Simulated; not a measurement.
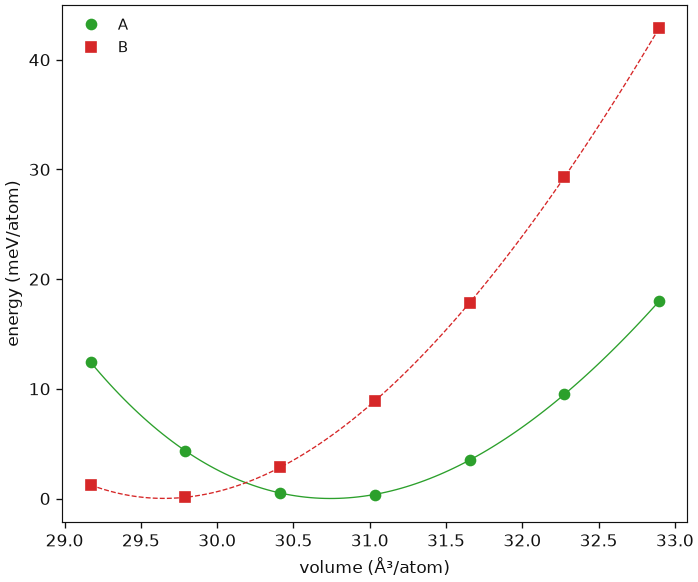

The figure compares two calculations of the energy against volume, each curve from its own zero. The first is for Pb, space group Im-3m (No. 229).

The cell holds 1 atom.

Method: plane-wave DFT, no spin polarisation; energies at scaled volumes of the given cell, shape and fractions fixed, counted from the fit's minimum, third-order Birch-Murnaghan fit. Level: PBEsol.

- k mesh: 9×9×9
- occupations: Fermi–Dirac
- smearing width: 0.05 eV
- potentials: built-in PAW
- wave cutoff: 420 eV
- density cutoff: 1680 eV

In the second, the level changes from PBEsol to r2SCAN. The second calculation uses wave cutoff 500.0 eV.

Q: Which of A and B is the second calculation, and what did the change do?

A: A. The equilibrium volume rises from 29.65 to 30.74 Å³/atom (+3.7 %) and the bulk modulus falls from 48.9 to 44.2 GPa (−10 %).

For both, limits of the calculation: spin-orbit coupling left out, heavy elements.

V0 and the bulk modulus come from third-order Birch–Murnaghan fits.

Timing: 16 timed runs behind this needed 0.37 to 6 s of wall time each (median 0.76 s), on 2 threads of Intel Xeon 6975P-C (Granite Rapids). Among them: PBEsol single point (7 runs), 0.37 to 0.51 s each; r2SCAN equation of state, 6 s. Each time covers all that its run computed. The hosts were shared, so the times are rough. The program was a development build.
